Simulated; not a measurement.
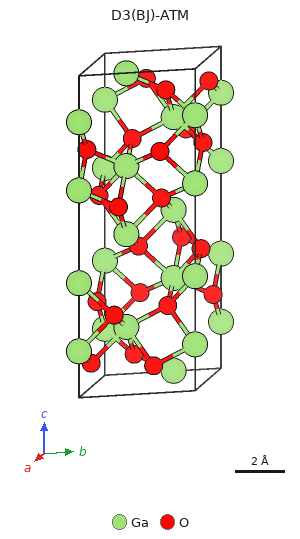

Solid Ga$_{2}$O$_{3}$ (set up in P1), relaxed (cell and atoms) with several dispersion corrections. The picture shows the result with D3(BJ)-ATM. Style: ball-and-stick. Shown: the conventional cell (3 times the calculation's cell), slightly off an axis. Lengths and directions refer to the drawn axes.

Computed with an electronic-structure code: PBE, built-in PAW. (plane-wave cutoff 420 eV; k-point mesh 7 × 7 × 7; occupations fermi-dirac; smearing width 0.05 eV; no spin polarisation; cell and atoms relaxed; force threshold 0.01 eV/Å)

| dispersion correction | volume (Å³/atom) | a (Å) | c (Å) |
| --- | --- | --- | --- |
| D3(BJ)-ATM | 9.914 | 5.036 | 13.543 |
| D4 | ? | ? | ? |
| none | 10.059 | 5.058 | 13.622 |
| D3(BJ) | 9.890 | 5.032 | 13.530 |

**Fill in the missing row.**

With D4 the volume is the smallest of the series, below D3(BJ) (9.890). The calculation gives 9.816 Å³/atom (a = 5.021 Å, c = 13.490 Å). In order of volume: D4 < D3(BJ) < D3(BJ)-ATM < none; the spread is 2.5 %.

Whether another phase lies lower wasn't checked.

Time and hardware: 4 timed runs behind this (inputs of 10 atoms) needed 1.9 to 2 min of wall time each, on 4 threads of Intel Xeon 6975P-C (Granite Rapids). Of these: PBE+D3(BJ) cell relaxation, 1.9 min; PBE+D4 cell relaxation, 2 min. The times give a sense of scale, and aren't a controlled comparison. The hosts were shared, and the program was a development build.
